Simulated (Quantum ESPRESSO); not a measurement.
# CuI: band-structure run (part 1 of 2)

CuI (P6₃mc, 4 atoms in the cell), computed with Kohn-Sham DFT of a periodic cell, PBEsol, GBRV 1.5 PBEsol, no spin polarisation (Quantum ESPRESSO 7.5).

The structure derives from an entry of the Crystallography Open Database.

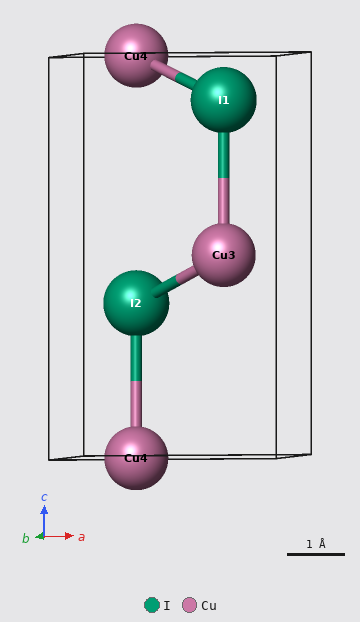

Figure 1. The input geometry (ball-and-stick view of the cell of the calculation, seen at an oblique angle; atoms are numbered from 1 in the order of the input). An atom can appear more than once, as a periodic image. Near neighbours in the periodic cell (some may lie outside the picture): I has 4 Cu at 2.62 to 2.73 Å; Cu has 4 I at 2.62 to 2.73 Å.

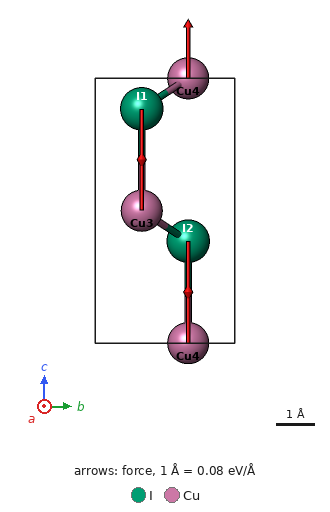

Figure 2. Forces on the atoms as red arrows (ball-and-stick view of the cell of the calculation, along the a axis; atoms are numbered from 1 in the order of the input). The largest act on Cu3, Cu4 (0.13 eV/Å); I1, I2 (0.13 eV/Å). The geometry is not a stationary point of this energy.

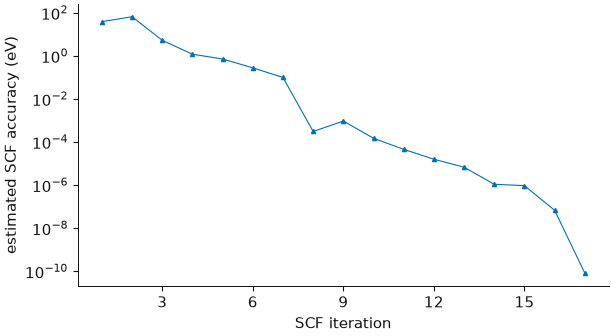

Figure 3. Convergence of the self-consistent field: estimated SCF accuracy against the iteration. The field takes 17 iterations in all.

These pictures come from the run below.

Input file
```
&CONTROL
  calculation = 'scf'
  prefix = 'pwscf'
  outdir = './tmp'
  pseudo_dir = './pseudo'
  tprnfor = .true.
  tstress = .true.
  disk_io = 'low'
/
&SYSTEM
  ibrav = 0
  celldm(1) = 8
  nat = 4
  ntyp = 2
  ecutwfc = 56
  ecutrho = 448
  nbnd = 36
  occupations = 'smearing'
  smearing = 'fd'
  degauss = 0.00367493
/
&ELECTRONS
  conv_thr = 8d-10
  electron_maxstep = 120
  mixing_beta = 0.5
/
ATOMIC_SPECIES
I    126.9045 i_pbesol_v1.uspp.F.UPF
Cu    63.5460 cu_pbesol_v1.2.uspp.F.UPF
CELL_PARAMETERS alat
  1.0180899496421   0.0000000000000   0.0000000000000
 -0.5090449748211   0.8816917597251   0.0000000000000
  0.0000000000000   0.0000000000000   1.6747697779496
ATOMIC_POSITIONS crystal
I      0.6666666667    0.3333333333    0.8850000000
I      0.3333333333    0.6666666667    0.3850000000
Cu     0.6666666667    0.3333333333    0.5000000000
Cu     0.3333333333    0.6666666667    0.0000000000
K_POINTS automatic
7 7 4 0 0 0
```

File bands.in
```
&CONTROL
  calculation = 'bands'
  prefix = 'pwscf'
  outdir = './tmp'
  pseudo_dir = './pseudo'
  disk_io = 'low'
  verbosity = 'high'
/
&SYSTEM
  ibrav = 0
  celldm(1) = 8
  nat = 4
  ntyp = 2
  ecutwfc = 56
  ecutrho = 448
  nbnd = 36
  occupations = 'smearing'
  smearing = 'fd'
  degauss = 0.00367493
/
&ELECTRONS
  conv_thr = 1d-08
  electron_maxstep = 120
  mixing_beta = 0.5
  diago_full_acc = .true.
  startingwfc = 'random'
/
ATOMIC_SPECIES
I    126.9045 i_pbesol_v1.uspp.F.UPF
Cu    63.5460 cu_pbesol_v1.2.uspp.F.UPF
CELL_PARAMETERS alat
  1.0180899496421   0.0000000000000   0.0000000000000
 -0.5090449748211   0.8816917597251   0.0000000000000
  0.0000000000000   0.0000000000000   1.6747697779496
ATOMIC_POSITIONS crystal
I      0.6666666667    0.3333333333    0.8850000000
I      0.3333333333    0.6666666667    0.3850000000
Cu     0.6666666667    0.3333333333    0.5000000000
Cu     0.3333333333    0.6666666667    0.0000000000
K_POINTS crystal
60
 0.0000000000  0.0000000000  0.0000000000 1
 0.0625000000  0.0000000000  0.0000000000 1
 0.1250000000  0.0000000000  0.0000000000 1
 0.1875000000  0.0000000000  0.0000000000 1
 0.2500000000  0.0000000000  0.0000000000 1
 0.3125000000  0.0000000000  0.0000000000 1
 0.3750000000  0.0000000000  0.0000000000 1
 0.4375000000  0.0000000000  0.0000000000 1
 0.5000000000  0.0000000000  0.0000000000 1
 0.4583333333  0.0833333333  0.0000000000 1
 0.4166666667  0.1666666667  0.0000000000 1
 0.3750000000  0.2500000000  0.0000000000 1
 0.3333333333  0.3333333333  0.0000000000 1
 0.2962962963  0.2962962963  0.0000000000 1
 0.2592592593  0.2592592593  0.0000000000 1
 0.2222222222  0.2222222222  0.0000000000 1
 0.1851851852  0.1851851852  0.0000000000 1
 0.1481481481  0.1481481481  0.0000000000 1
 0.1111111111  0.1111111111  0.0000000000 1
 0.0740740741  0.0740740741  0.0000000000 1
 0.0370370370  0.0370370370  0.0000000000 1
 0.0000000000  0.0000000000  0.0000000000 1
 0.0000000000  0.0000000000  0.1250000000 1
 0.0000000000  0.0000000000  0.2500000000 1
 0.0000000000  0.0000000000  0.3750000000 1
 0.0000000000  0.0000000000  0.5000000000 1
 0.0625000000  0.0000000000  0.5000000000 1
 0.1250000000  0.0000000000  0.5000000000 1
 0.1875000000  0.0000000000  0.5000000000 1
 0.2500000000  0.0000000000  0.5000000000 1
 0.3125000000  0.0000000000  0.5000000000 1
 0.3750000000  0.0000000000  0.5000000000 1
 0.4375000000  0.0000000000  0.5000000000 1
 0.5000000000  0.0000000000  0.5000000000 1
 0.4666666667  0.0666666667  0.5000000000 1
 0.4333333333  0.1333333333  0.5000000000 1
 0.4000000000  0.2000000000  0.5000000000 1
 0.3666666667  0.2666666667  0.5000000000 1
 0.3333333333  0.3333333333  0.5000000000 1
 0.3030303030  0.3030303030  0.5000000000 1
 0.2727272727  0.2727272727  0.5000000000 1
 0.2424242424  0.2424242424  0.5000000000 1
 0.2121212121  0.2121212121  0.5000000000 1
 0.1818181818  0.1818181818  0.5000000000 1
 0.1515151515  0.1515151515  0.5000000000 1
 0.1212121212  0.1212121212  0.5000000000 1
 0.0909090909  0.0909090909  0.5000000000 1
 0.0606060606  0.0606060606  0.5000000000 1
 0.0303030303  0.0303030303  0.5000000000 1
 0.0000000000  0.0000000000  0.5000000000 1
 0.5000000000  0.0000000000  0.5000000000 1
 0.5000000000  0.0000000000  0.3750000000 1
 0.5000000000  0.0000000000  0.2500000000 1
 0.5000000000  0.0000000000  0.1250000000 1
 0.5000000000  0.0000000000  0.0000000000 1
 0.3333333333  0.3333333333  0.0000000000 1
 0.3333333333  0.3333333333  0.1250000000 1
 0.3333333333  0.3333333333  0.2500000000 1
 0.3333333333  0.3333333333  0.3750000000 1
 0.3333333333  0.3333333333  0.5000000000 1
```

Run as:
```bash
OMP_NUM_THREADS=1 mpirun -n 2 pw.x -nk 2 -in pw.in > pw.out
OMP_NUM_THREADS=1 mpirun -n 2 pw.x -nk 2 -in bands.in > bands.out
```

Log
```
This program is part of the open-source Quantum ESPRESSO suite
     for quantum simulation of materials; please cite
         "P. Giannozzi et al., J. Phys.:Condens. Matter 21 395502 (2009);
         "P. Giannozzi et al., J. Phys.:Condens. Matter 29 465901 (2017);
         "P. Giannozzi et al., J. Chem. Phys. 152 154105 (2020);
          URL
     in publications or presentations arising from this work. More details at

     Message from routine setup:
     using ibrav=0 with symmetry is DISCOURAGED, use correct ibrav instead

     K-points division:     npool     =       2
     Subspace diagonalization in iterative solution of the eigenvalue problem:
     a serial algorithm will be used

     G-vector sticks info
     --------------------
     sticks:   dense  smooth     PW     G-vecs:    dense   smooth      PW
     Sum        2053    1027    295               123343    43713    6665

     Using Slab Decomposition

     bravais-lattice index     =            0
     lattice parameter (alat)  =       8.0000  a.u.
     unit-cell volume          =     769.7116 (a.u.)^3
     number of atoms/cell      =            4
     number of atomic types    =            2
     number of electrons       =        52.00
     number of Kohn-Sham states=           36
     kinetic-energy cutoff     =      56.0000  Ry
     charge density cutoff     =     448.0000  Ry
     scf convergence threshold =      8.0E-10
     mixing beta               =       0.5000
     number of iterations used =            8  plain     mixing
     Exchange-correlation= SLA  PW   PSX  PSC
                           (   1   4  10   8   0   0   0)

     celldm(1)=   8.000000  celldm(2)=   0.000000  celldm(3)=   0.000000
     celldm(4)=   0.000000  celldm(5)=   0.000000  celldm(6)=   0.000000

     crystal axes: (cart. coord. in units of alat)
               a(1) = (   1.018090   0.000000   0.000000 )
               a(2) = (  -0.509045   0.881692   0.000000 )
               a(3) = (   0.000000   0.000000   1.674770 )

     reciprocal axes: (cart. coord. in units 2 pi/alat)
               b(1) = (  0.982231  0.567092 -0.000000 )
               b(2) = (  0.000000  1.134183  0.000000 )
               b(3) = (  0.000000 -0.000000  0.597097 )

     PseudoPot. # 1 for I  read from file:
     i_pbesol_v1.uspp.F.UPF
     Pseudo is Ultrasoft + core correction, Zval =  7.0
     Generated by new atomic code, or converted to UPF format
     Using radial grid of  893 points,  6 beta functions with:
                l(1) =   0
                l(2) =   0
                l(3) =   1
                l(4) =   1
                l(5) =   2
                l(6) =   2
     Q(r) pseudized with  8 coefficients,  rinner =    1.500   1.500   1.500
                                                       1.500   1.500

     PseudoPot. # 2 for Cu read from file:
     cu_pbesol_v1.2.uspp.F.UPF
     Pseudo is Ultrasoft + core correction, Zval = 19.0
     Generated by new atomic code, or converted to UPF format
     Using radial grid of  867 points,  6 beta functions with:
                l(1) =   0
                l(2) =   0
                l(3) =   1
                l(4) =   1
                l(5) =   2
                l(6) =   2
     Q(r) pseudized with  8 coefficients,  rinner =    1.150   1.150   1.150
                                                       1.150   1.150

     atomic species   valence    mass     pseudopotential
     I                 7.00   126.90450     I ( 1.00)
     Cu               19.00    63.54600     Cu( 1.00)

     12 Sym. Ops. (no inversion) found ( 6 have fractional translation)

   Cartesian axes

     site n.     atom                  positions (alat units)
         1        I      tau(   1) = (   0.5090450   0.2938973   1.4821713  )
         2        I      tau(   2) = (  -0.0000000   0.5877945   0.6447864  )
         3        Cu     tau(   3) = (   0.5090450   0.2938973   0.8373849  )
         4        Cu     tau(   4) = (  -0.0000000   0.5877945   0.0000000  )

     number of k points=    24  Fermi-Dirac smearing, width (Ry)=  0.0037
                       cart. coord. in units 2pi/alat
        k(    1) = (   0.0000000   0.0000000   0.0000000), wk =   0.0102041
        k(    2) = (   0.0000000   0.0000000   0.1492742), wk =   0.0204082
        k(    3) = (   0.0000000   0.0000000  -0.2985485), wk =   0.0102041
        k(    4) = (   0.0000000   0.1620262   0.0000000), wk =   0.0612245
        k(    5) = (   0.0000000   0.1620262   0.1492742), wk =   0.1224490
        k(    6) = (   0.0000000   0.1620262  -0.2985485), wk =   0.0612245
        k(    7) = (   0.0000000   0.3240523   0.0000000), wk =   0.0612245
        k(    8) = (   0.0000000   0.3240523   0.1492742), wk =   0.1224490
        k(    9) = (   0.0000000   0.3240523  -0.2985485), wk =   0.0612245
        k(   10) = (   0.0000000   0.4860785   0.0000000), wk =   0.0612245
        k(   11) = (   0.0000000   0.4860785   0.1492742), wk =   0.1224490
        k(   12) = (   0.0000000   0.4860785  -0.2985485), wk =   0.0612245
        k(   13) = (   0.1403188   0.2430393   0.0000000), wk =   0.0612245
        k(   14) = (   0.1403188   0.2430393   0.1492742), wk =   0.1224490
        k(   15) = (   0.1403188   0.2430393  -0.2985485), wk =   0.0612245
        k(   16) = (   0.1403188   0.4050654   0.0000000), wk =   0.1224490
        k(   17) = (   0.1403188   0.4050654   0.1492742), wk =   0.2448980
        k(   18) = (   0.1403188   0.4050654  -0.2985485), wk =   0.1224490
        k(   19) = (   0.1403188   0.5670916   0.0000000), wk =   0.0612245
        k(   20) = (   0.1403188   0.5670916   0.1492742), wk =   0.1224490
        k(   21) = (   0.1403188   0.5670916  -0.2985485), wk =   0.0612245
        k(   22) = (   0.2806376   0.4860785   0.0000000), wk =   0.0612245
        k(   23) = (   0.2806376   0.4860785   0.1492742), wk =   0.1224490
        k(   24) = (   0.2806376   0.4860785  -0.2985485), wk =   0.0612245

     Dense  grid:   123343 G-vectors     FFT dimensions: (  60,  60,  96)

     Smooth grid:    43713 G-vectors     FFT dimensions: (  40,  40,  64)

     Initial potential from superposition of free atoms

     starting charge      49.9998, renormalised to      52.0000
     Starting wfcs are   34 randomized atomic wfcs +    2 random wfcs

     Self-consistent Calculation

     iteration #  1     ecut=    56.00 Ry     beta= 0.50
     Davidson diagonalization with overlap
     ethr =  1.00E-02,  avg # of iterations =  7.3

     total energy              =    -935.77577444 Ry
     estimated scf accuracy    <       2.86052603 Ry

     iteration #  2     ecut=    56.00 Ry     beta= 0.50
     Davidson diagonalization with overlap
     ethr =  5.50E-03,  avg # of iterations =  3.6

     total energy              =    -936.82095222 Ry
     estimated scf accuracy    <       4.87933650 Ry

     iteration #  3     ecut=    56.00 Ry     beta= 0.50
     Davidson diagonalization with overlap
     ethr =  5.50E-03,  avg # of iterations =  2.0

     total energy              =    -937.18345809 Ry
     estimated scf accuracy    <       0.39109662 Ry

     iteration #  4     ecut=    56.00 Ry     beta= 0.50
     Davidson diagonalization with overlap
     ethr =  7.52E-04,  avg # of iterations =  4.5

     total energy              =    -937.27628982 Ry
     estimated scf accuracy    <       0.08807879 Ry

     iteration #  5     ecut=    56.00 Ry     beta= 0.50
     Davidson diagonalization with overlap
     ethr =  1.69E-04,  avg # of iterations =  3.8

     total energy              =    -937.30926715 Ry
     estimated scf accuracy    <       0.05322133 Ry

     iteration #  6     ecut=    56.00 Ry     beta= 0.50
     Davidson diagonalization with overlap
     ethr =  1.02E-04,  avg # of iterations =  1.0

     total energy              =    -937.30821873 Ry
     estimated scf accuracy    <       0.02052088 Ry

     iteration #  7     ecut=    56.00 Ry     beta= 0.50
     Davidson diagonalization with overlap
     ethr =  3.95E-05,  avg # of iterations =  1.9

     total energy              =    -937.30621972 Ry
     estimated scf accuracy    <       0.00743739 Ry

     iteration #  8     ecut=    56.00 Ry     beta= 0.50
     Davidson diagonalization with overlap
     ethr =  1.43E-05,  avg # of iterations =  3.2

     total energy              =    -937.30769480 Ry
     estimated scf accuracy    <       0.00002296 Ry

     iteration #  9     ecut=    56.00 Ry     beta= 0.50
     Davidson diagonalization with overlap
     ethr =  4.42E-08,  avg # of iterations =  6.8

     total energy              =    -937.30777261 Ry
     estimated scf accuracy    <       0.00006998 Ry

     iteration # 10     ecut=    56.00 Ry     beta= 0.50
     Davidson diagonalization with overlap
     ethr =  4.42E-08,  avg # of iterations =  2.1

     total energy              =    -937.30777238 Ry
     estimated scf accuracy    <       0.00001135 Ry

     iteration # 11     ecut=    56.00 Ry     beta= 0.50
     Davidson diagonalization with overlap
     ethr =  2.18E-08,  avg # of iterations =  3.9

     total energy              =    -937.30777606 Ry
     estimated scf accuracy    <       0.00000337 Ry
```

The PBEsol band structure behind this (4 atoms in its input) took 3.3 min on 2 MPI ranks of AMD EPYC 7R43 (Zen 3). The host was shared, so the time is rough.
